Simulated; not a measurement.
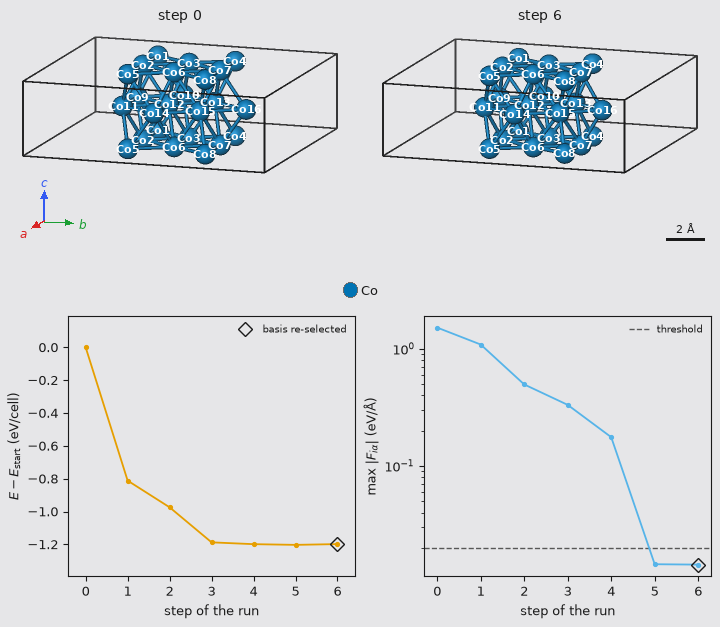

First and last geometry of a relaxation of a wire of composition Co, with the history of the run. Style: ball-and-stick. Shown: the cell of the calculation, with the vacuum cut short (origin shifted), slightly off an axis.

Case: wire along [0 0 1], 16 atoms a period.

Level of theory: DFT PBE, scalar-relativistic, plane waves, PAW. Settings: plane-wave cutoff 420 eV; k-point mesh 1 × 1 × 13; occupations gaussian; smearing width 0.05 eV; collinear spin; cell relaxed at fixed a, b, alpha, beta, gamma; force threshold 0.02 eV/Å; at most 45 steps.

**Read the history and describe the run.**

It converged. Co16 moves most relative to the structure's centre: 0.22 Å. Along the periodic axis the drawn cell goes c 4.034 → 3.927 Å (−2.6 %). Near-neighbour distances that change, for instance: Co7–Co16 2.478 → 2.289 Å, Co4–Co13 2.478 → 2.296 Å, Co4–Co7 2.492 → 2.323 Å, Co13–Co16 2.492 → 2.334 Å. Among the angles between lasting bonds that change: Co13–Co4–Co13 109.0° → 117.5°, Co13–Co16–Co15 60.0° → 68.1°, Co3–Co4–Co7 60.0° → 67.2°. Over 5 accepted moves (6 points after the start) the energy falls by 1.198 eV per cell of the calculation. The largest force component goes from 1.5 to 0.014 eV/Å. The SCF was repeated once at an unchanged geometry on a basis and grid sized afresh for the cell, which shifted the energy by 4.7 meV per cell of the calculation at most. The run took 18 min on 4 threads of Arm Neoverse V2 (shared host), peak memory 3.8 GiB.
